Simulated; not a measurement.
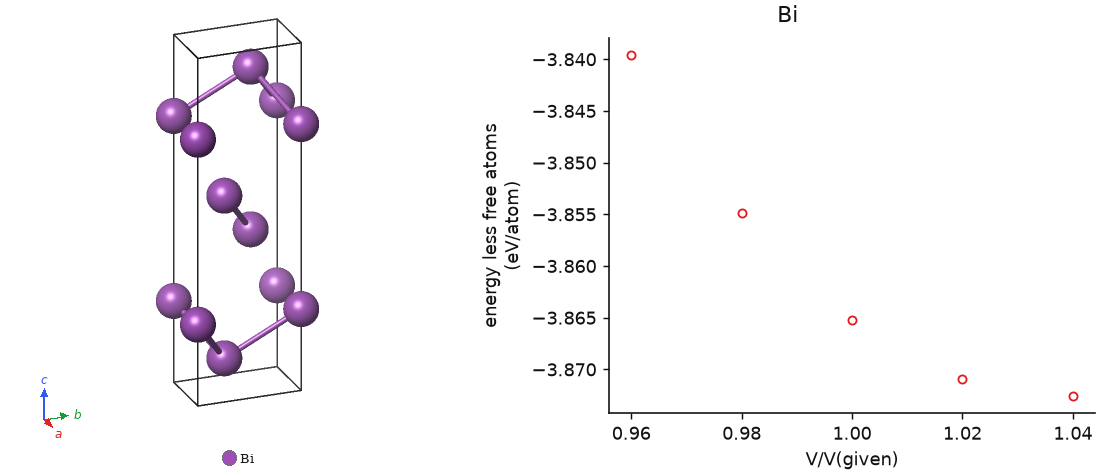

The figure shows the energy less free atoms against V/V(given) for Bi, space group R-3m (No. 166). The conventional cell is drawn beside the plot.

The given structure:
```yaml
crystal:
  lattice:
    - [2.27300, 1.31232, 3.95400]
    - [-2.27300, 1.31232, 3.95400]
    - [0.00000, -2.62463, 3.95400]
  atoms:
    - { symbol: Bi, position: [0.23389, 0.23389, 0.23389] }
    - { symbol: Bi, position: [0.76611, 0.76611, 0.76611] }
```

Calculation: periodic Kohn-Sham DFT of a crystal at fixed atoms, scaled to the stated factor times the given cell; pressure positive in compression, energy less spherical unpolarised free atoms. Level: PBE, no spin-orbit coupling.

method all-electron LAPW; relativity scalar; k mesh 11×11×11; occupations Fermi–Dirac; smearing width 0.03 eV; basis error target 0.25 (meV/atom); nucleus Gaussian.

V(given) is 35.38 Å³/atom.

From this curve and the settings, what does the calculation give for the pressure at the same points?

The pressure falls from 4.072 GPa at V/V(given) 0.96 to −0.039 GPa at 1.04.

```json
{"V/V(given)": "0.96", "pressure (GPa)": "4.072"}
{"V/V(given)": "0.98", "pressure (GPa)": "2.871"}
{"V/V(given)": "1.00", "pressure (GPa)": "1.793"}
{"V/V(given)": "1.02", "pressure (GPa)": "0.828"}
{"V/V(given)": "1.04", "pressure (GPa)": "-0.039"}
```

Keep in mind: no spin-orbit coupling on heavy atoms; the atomic fractions, and in a volume scan the shape, are frozen while scaling, which makes layered, chain and framework solids too stiff.

Cost: 5 timed runs behind this (inputs of 2 atoms) took 51 to 63 s of wall time each (median 61 s), on one thread of Intel Xeon Platinum 8375C (Ice Lake), where recorded. Launch command of the longest: `dft run input.yaml --threads 1 --pin off --max-ram 3072MiB --backend cpu --events-out ev --progress --plain --runs-dir out`. Some hosts were shared with other jobs. The program was a development build.
